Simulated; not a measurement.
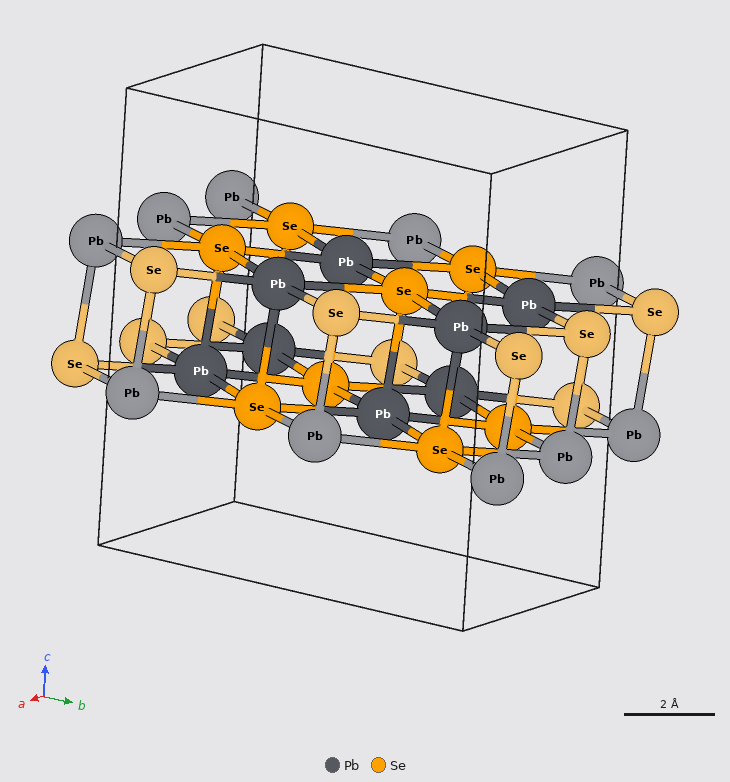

The input geometry (ball-and-stick view of the 2 × 2 repeat of the cell, with the vacuum cut short, seen slightly off an axis; neighbours outside the cell are drawn fainter).

# PbSe: single-point calculation

PbSe (4 atoms in the cell), computed with DFT, PBE, plane waves, PAW, spin-polarised.

The structure derives from a Materials Project entry. Some settings of this run were made unusual or wrong on purpose.

The input:
```yaml
crystal:
  lattice:
    - [4.409048149946, 0.005040280470846, -0.008282619166835]
    - [-0.00525711380978, 4.405209121082, 0.001964075319049]
    - [-2.224409793284, -2.19983841022, 12.04626322829]
  atoms:
    - { symbol: Pb, position: [0.1822088174675, 0.2002484073082, 0.3861527876859] }
    - { symbol: Pb, position: [0.8013593722853, 0.8135947985917, 0.6148422371416] }
    - { symbol: Se, position: [0.6783450598075, 0.698183988183, 0.3801265377237] }
    - { symbol: Se, position: [0.3019787504397, 0.3181278059172, 0.6208564374488] }
basis:
  ecutwfc: 420
  ecutrho_ratio: 4
kpoints:
  mp_grid: { grid: [6, 6, 6] }
hamiltonian:
  xc: pbe
scf:
  occupations: { method: gaussian, width: 0.05 }
  max_iter: 75
output:
  forces: true
  stress: true
magnetization:
  spin_polarized: true
  initial_magnetization: 15
```

Run on 4 threads of Intel Xeon (Sapphire Rapids), 16 GiB of memory available, shared host.

Launched with:
```bash
dft run input.yaml --threads 4 --pin off --max-ram 6144MiB --backend cpu --events-out ev --progress --plain --runs-dir out
```

What the program printed:
```
Engine: dft, x86_64-unknown-linux-gnu
Pseudopotentials: kind: paw
Pseudopotential: Pb, paw, valence charge 14, recommended cutoff 420 eV (normal), Pb.paw
Pseudopotential: Se, paw, valence charge 16, recommended cutoff 420 eV (normal), Se.paw
Functional definition: PBE
  parameter kappa = 0.804
  parameter beta = 0.06672455060314922
  exchange = pbe_x(kappa = kappa, mu = beta*pi^2/3)
  correlation = pbe_c(beta = beta)
Crystal: 4 atoms, lattice volume = 233.910 Å³
Basis set: ecut = 420 eV, 4623 PW (Γ), exchange–correlation on 60×60×180 points (8 copies of the dense FFT grid, shifted against one another)
Bands: 45, of which v1, the nominal top of the filled ones, is band 30 counted from 1 (29 counted from 0)
Symmetry: 1 space group operations
Space group: P1 (ITA 1), of the structure as read, at distance tolerance 6.2e-5 Å
Magnetic group: BNS 1.1 (UNI 1), of the structure as read, at distance tolerance 6.2e-5 Å
k-points: 112 of 216 (time reversal used)
Non-local potential: Pb, projectors of the file, l = 0: 2, l = 1: 2, l = 2: 2, l = 3: 2
Non-local potential: Se, projectors of the file, l = 0: 2, l = 1: 2, l = 2: 3, l = 3: 1
PAW form: soft (Blöchl's): semilocal exchange-correlation on the pseudo side does not see the compensation charge
PAW one-centre angular grid: Pb, 590 points (default); XC on 64 Gauss nodes
PAW one-centre angular grid: Se, 590 points (default); XC on 64 Gauss nodes
Initial density: superposition of atomic densities (neutral atoms: chi_scale 0, normalization atom)
Starting moments: Σ|m| = 15 μB on 4 of 4 sites
Initial wavefunctions: pseudopotential atomic-orbital guess
Functional: x = pbe(κ = 0.804, μ = 0.2195149727645171), c = pbe(β = 0.06672455060314922)
SCF iter   1: F=—  HF=-34700.846000 eV  |F-HF|=—  |Δ(HF+E_count)|=         —  Δρ=1.56e-1 (↑1.51e-1 ↓1.56e-1)  dr2=5.27e0  dr2_m=5.02e1  M=15.000 μB ∫|m|=15.182 μB  β_m=1.00  ethr=3.10e-3  ⟨swp⟩=11.9  Hψ=53340  notcnv=0  defer=3
preconditioner: auto → LDOS  [metal: Δε(μ)=0.010 eV  Ē_g=7.455 eV  σ=0.050 eV  W_gap=0.12  n_scr=44 (ndim 8)  ℏωp=8.9 eV  f_vac=0.450  D(μ)=7.44/eV (n_scr^D=60)]
spin=Collinear: LDOS preconditioning applied to the charge; magnetization (m = ρ↑ − ρ↓) channel mixes plain (no charge-response kernel on spin).
SCF iter   2: F=—  HF=-34732.225020 eV  |F-HF|=—  |Δ(HF+E_count)|=         —  Δρ=5.88e-2 (↑4.67e-2 ↓5.88e-2)  dr2=3.83e0  dr2_m=5.66e0  M=0.192 μB ∫|m|=0.618 μB  β_m=0.30  ethr=3.10e-3  ⟨swp⟩=3.0  Hψ=22712  notcnv=0  defer=840
Mixer restart at iter 2: flushing history
preconditioner: auto → Resta (q_TF=auto, 2.175 Å⁻¹)  ε∞=1.8  [insulator: Δε(μ)=0.069 eV  Ē_g=16.997 eV  σ=0.050 eV  W_gap=0.67  n_scr=44 (ndim 8)  ℏωp=15.4 eV  f_vac=0.444  D(μ)=1.41/eV (n_scr^D=2)  ε∞_Penn≈1.8  vacuum switching on, ρ_ref=2.1e-2 e/Å³]
spin=Collinear: Resta preconditioning applied to the charge; magnetization (m = ρ↑ − ρ↓) channel mixes plain (no charge-response kernel on spin).
SCF iter   3: F=—  HF=-34743.219433 eV  |F-HF|=—  |Δ(HF+E_count)|=    1.10e1  Δρ=4.00e-2 (↑3.44e-2 ↓4.00e-2)  dr2=1.03e0  dr2_m=2.87e0  M=0.000 μB ∫|m|=0.392 μB  β_m=0.30  ethr=3.10e-3  ⟨swp⟩=3.0  Hψ=15814  notcnv=0  defer=868
SCF iter   4: F=—  HF=-34748.369038 eV  |F-HF|=—  |Δ(HF+E_count)|=    5.15e0  Δρ=2.65e-2 (↑2.65e-2 ↓2.48e-2)  dr2=7.70e-2  dr2_m=1.39e0  M=0.000 μB ∫|m|=0.288 μB  β_m=0.30  ethr=1.71e-3  ⟨swp⟩=2.9  Hψ=16904  notcnv=0  defer=1191
SCF iter   5: F=—  HF=-34750.743247 eV  |F-HF|=—  |Δ(HF+E_count)|=    2.37e0  Δρ=1.85e-2 (↑1.71e-2 ↓1.85e-2)  dr2=7.20e-2  dr2_m=6.73e-1  M=0.000 μB ∫|m|=0.210 μB  β_m=0.30  ethr=1.28e-4  ⟨swp⟩=3.0  Hψ=20040  notcnv=0  defer=1190
SCF iter   6: F=—  HF=-34751.858980 eV  |F-HF|=—  |Δ(HF+E_count)|=    1.12e0  Δρ=1.25e-2 (↑1.25e-2 ↓1.21e-2)  dr2=1.67e-3  dr2_m=3.26e-1  M=0.000 μB ∫|m|=0.155 μB  β_m=0.30  ethr=1.20e-4  ⟨swp⟩=2.8  Hψ=15741  notcnv=0  defer=1206
SCF iter   7: F=—  HF=-34752.410583 eV  |F-HF|=—  |Δ(HF+E_count)|=   5.52e-1  Δρ=8.62e-3 (↑8.55e-3 ↓8.62e-3)  dr2=2.78e-4  dr2_m=1.58e-1  M=0.000 μB ∫|m|=0.113 μB  β_m=0.30  ethr=2.78e-6  ⟨swp⟩=2.1  Hψ=18447  notcnv=0  defer=1196
SCF iter   8: F=—  HF=-34752.683445 eV  |F-HF|=—  |Δ(HF+E_count)|=   2.73e-1  Δρ=5.99e-3 (↑5.99e-3 ↓5.99e-3)  dr2=1.86e-5  dr2_m=7.69e-2  M=0.000 μB ∫|m|=0.083 μB  β_m=0.30  ethr=4.63e-7  ⟨swp⟩=3.1  Hψ=18137  notcnv=0  defer=1196
Mixer restart at iter 8: flushing history
spin-set hold released at iteration 8 (site moments contracting): the magnetisation degrees of freedom join the quasi-Newton model from the next iteration; the mixer history was flushed
SCF iter   9: F=—  HF=-34752.819125 eV  |F-HF|=—  |Δ(HF+E_count)|=   1.36e-1  Δρ=4.18e-3 (↑4.18e-3 ↓4.18e-3)  dr2=9.65e-6  dr2_m=3.74e-2  M=0.000 μB ∫|m|=0.062 μB  β_m=0.65  ethr=3.10e-8  ⟨swp⟩=3.2  Hψ=20710  notcnv=0  defer=1196
SCF iter  10: F=—  HF=-34752.954225 eV  |F-HF|=—  |Δ(HF+E_count)|=   1.35e-1  Δρ=1.55e-4 (↑1.53e-4 ↓1.55e-4)  dr2=1.57e-6  dr2_m=5.08e-5  M=0.000 μB ∫|m|=0.009 μB  β_m=0.82  ethr=1.61e-8  ⟨swp⟩=4.6  Hψ=26918  notcnv=0  defer=1196
SCF iter  11: F=—  HF=-34752.954310 eV  |F-HF|=—  |Δ(HF+E_count)|=   8.51e-5  Δρ=4.94e-5 (↑4.94e-5 ↓4.31e-5)  dr2=5.64e-6  dr2_m=4.40e-6  M=0.000 μB ∫|m|=0.004 μB  β_m=0.91  ethr=2.62e-9  ⟨swp⟩=3.0  Hψ=17717  notcnv=0  defer=1196
SCF iter  12: F=—  HF=-34752.954330 eV  |F-HF|=—  |Δ(HF+E_count)|=   1.97e-5  Δρ=3.46e-5 (↑2.96e-5 ↓3.46e-5)  dr2=6.61e-5  dr2_m=1.96e-7  M=0.000 μB ∫|m|=0.001 μB  β_m=0.91  ethr=2.62e-9  ⟨swp⟩=3.0  Hψ=16764  notcnv=0  defer=1196
SCF iter  13: F=—  HF=-34752.954319 eV  |F-HF|=—  |Δ(HF+E_count)|=   1.07e-5  Δρ=1.04e-5 (↑5.28e-6 ↓1.04e-5)  dr2=1.55e-6  dr2_m=7.32e-8  M=0.000 μB ∫|m|=0.001 μB  β_m=0.77  ethr=2.62e-9  ⟨swp⟩=2.8  Hψ=15918  notcnv=0  defer=1196
SCF iter  14: F=—  HF=-34752.954319 eV  |F-HF|=—  |Δ(HF+E_count)|=   2.73e-7  Δρ=5.16e-6 (↑5.16e-6 ↓3.07e-6)  dr2=3.49e-8  dr2_m=3.52e-8  M=0.000 μB ∫|m|=0.000 μB  β_m=0.81  ethr=1.67e-10  ⟨swp⟩=3.0  Hψ=38209  notcnv=0
SCF iter  15: F=—  HF=-34752.954319 eV  |F-HF|=—  |Δ(HF+E_count)|=   7.35e-8  Δρ=1.04e-6 (↑8.21e-7 ↓1.04e-6)  dr2=2.84e-10  dr2_m=1.82e-9  M=0.000 μB ∫|m|=0.000 μB  β_m=0.86  ethr=5.81e-11  ⟨swp⟩=4.0  Hψ=25635  notcnv=0
SCF iter  16: F=-34752.954319 eV  HF=-34752.954319 eV  |F-HF|=6.55e-11  |Δ(HF+E_count)|=   4.71e-9  Δρ=1.69e-7 (↑1.69e-7 ↓8.20e-8)  dr2=7.35e-11  dr2_m=2.61e-11  M=0.000 μB ∫|m|=0.000 μB  ethr=1.00e-12  ⟨swp⟩=3.0  Hψ=24259  notcnv=0
SCF 1 converged in 16 iterations: F = -34752.954319 eV  dr2 = 7.35e-11
  greatest PAW one-centre occupation: 1.000 electrons in one spin orbital (limit 2), on the Se atom at site 3 (counted from 0), in its partial waves of l = 2
```

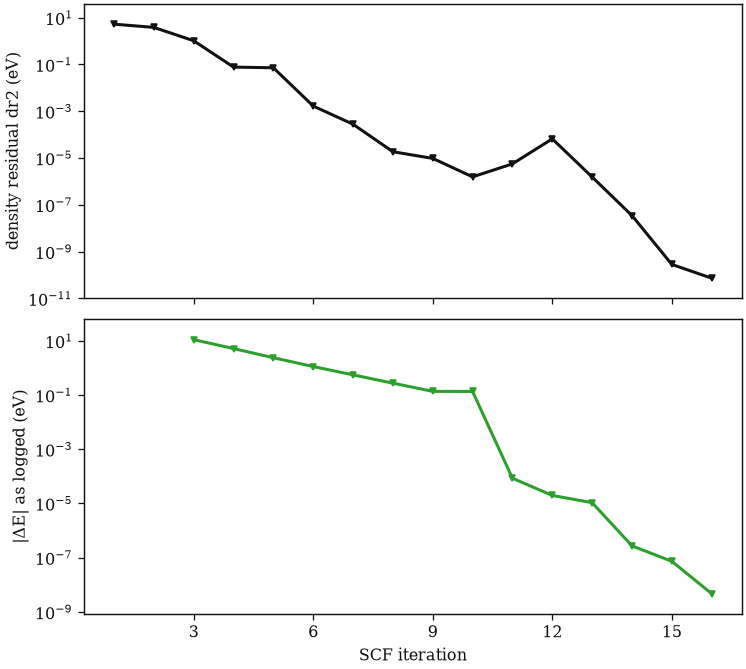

Convergence of the self-consistent field: density residual dr2 and size of the energy change against the SCF iteration. The residual falls unevenly and jumps up by a factor of two or more 2 times on the way down.

```
WARN: the starting moments were not kept: the SCF closed with an absolute magnetisation of 1.2e-5 μB, where they sum to 15 μB in size (4 sites). That is at most 0.1 of that sum. Measured as dr2_m measures the in/out step, that magnetisation stands 6.2e-12 eV from none, at or under the dr2_threshold of 1.0e-7 eV: it is no larger than a step whose dr2_m would equal this threshold. The system may hold no moment; this SCF shows only that its start led to no more than that. To try another start: raise the starting moments (crystal.atoms[].spin, magnetization.per_species, magnetization.initial_magnetization, or on a non-collinear deck that types none of these the spinor_matrix: blocks that start its atoms; where the total moment is fixed, keep their sum and leave initial_magnetization as it is; typed ones take the place of any that the run laid by itself, positive ones on a crystal's lanthanoids without a Hubbard term where scf.initial_density.shell_occupations: [] is typed) or, if the notice of its spin-set hold's release reads "site moments contracting" or "site moments show no strong build", lengthen the hold (scf.mixing.spin_hold: { on: { confirm: 4 } }). Each may lead to a state that holds a moment. A second SCF, from the converged charge density, with the starting moments and any scf.initial_density.shell_occupations laid on it anew, would have followed, and was not run: the deck does not ask for one (magnetization.retry_lost_moments is false, the default). To let it run, set magnetization.retry_lost_moments: true and run the deck again, where that key's refused combinations let it; where memory then withholds it, that run's warning says so.
SCF converged after 16 iterations
Magnetization: 0.0000 μB (30.0000 up, 30.0000 down)
Absolute magnetization: 0.0000 μB (∫|ρ↑−ρ↓|, with the PAW one-centre terms)
Spin contamination: 0.0000 ħ² per cell (⟨S²⟩ above its minimum at these occupations)
Per-site moments (μB) at R_I (Å): [(5.497978629959008e-7, 1.1659513940672401), (5.506216607263067e-7, 1.16602725799789), (-2.3452715922497846e-6, 1.16602725799789), (-2.344346414282983e-6, 1.1659513940672401)]
Free energy (F): -34752.954319 eV
Harris-Foulkes:  -34752.954319 eV  (|F-HF|=6.55e-11)
Internal energy: -34752.954319 eV  (E = F + TS)
E sigma→0 (E₀):  -34752.954319 eV
Fermi energy:    2.507103 eV
--- Per-component energies (eV) ---
  E_band       = -1247.849614
  E_kinetic    = 810.415628
  E_local      = -18009.314408  (includes V_loc(G=0)·N_el)
  E_nonlocal   = -491.825429
  E_hartree    = 8564.591693
  E_xc         = -649.781414
  E_vxc        = -460.536309  (∫ρ·V_xc dr)
  E_paw        = -24630.406202  (= ΣΔE_a)
  E_vpaw       = -225.771297  (= ΣTr[D̂ρ^β])
  E_aug_tail   = -0.001006  (compensation charges beyond the density's cutoff)
  E_ewald      = -346.633180
  E_smearing   = -0.000000  (= −TS)
  E_closure    = -0.000000  (closes the sum)
  Σ components = -34752.954319   (vs F -34752.954319, Δ=0.00e0)
--- Forces (eV/Å), atoms counted from 1 ---
  atom   1  Pb     0.00291619     0.00019211    -0.00941932
  atom   2  Pb    -0.00594269     0.00219513     0.00857811
  atom   3  Se     0.00339121    -0.00019425     0.00345277
  atom   4  Se    -0.00036480    -0.00219292    -0.00261395
  max |Σ_I F_I| component: 2.39e-6 eV/Å
--- Stress (GPa, compression-positive) ---
        0.014641       0.000609      -0.012126
        0.000609       0.030235      -0.000080
       -0.012126      -0.000080       0.010842
  P = ⅓ Tr σ = 0.0186 GPa (0.186 kbar)
```

What the run reported:

```json
{"quantity": "outcome", "value": "converged"}
{"quantity": "space group (tolerance 0.01 Å)", "value": "P1 (1)"}
{"quantity": "electrons treated", "value": "60"}
{"quantity": "free energy", "value": "−34752.9543 eV"}
{"quantity": "Fermi energy", "value": "2.507 eV"}
{"quantity": "net moment of the cell", "value": "0.00 μB"}
{"quantity": "integrated absolute moment", "value": "0.00 μB"}
{"quantity": "pressure", "value": "0.02 GPa"}
{"quantity": "largest force (length of the vector)", "value": "0.011 eV/Å"}
{"quantity": "wall time", "value": "51 s (CPU time 3.3 min)"}
{"quantity": "peak memory", "value": "1.7 GiB"}
```

This input holds a deliberate fault: a spin that needn't suit the system (`magnetization`). It hardly changed the energy here: the run converged to that of the sound run within 1 meV per atom. Warnings of the run: starting moments were lost or changed.
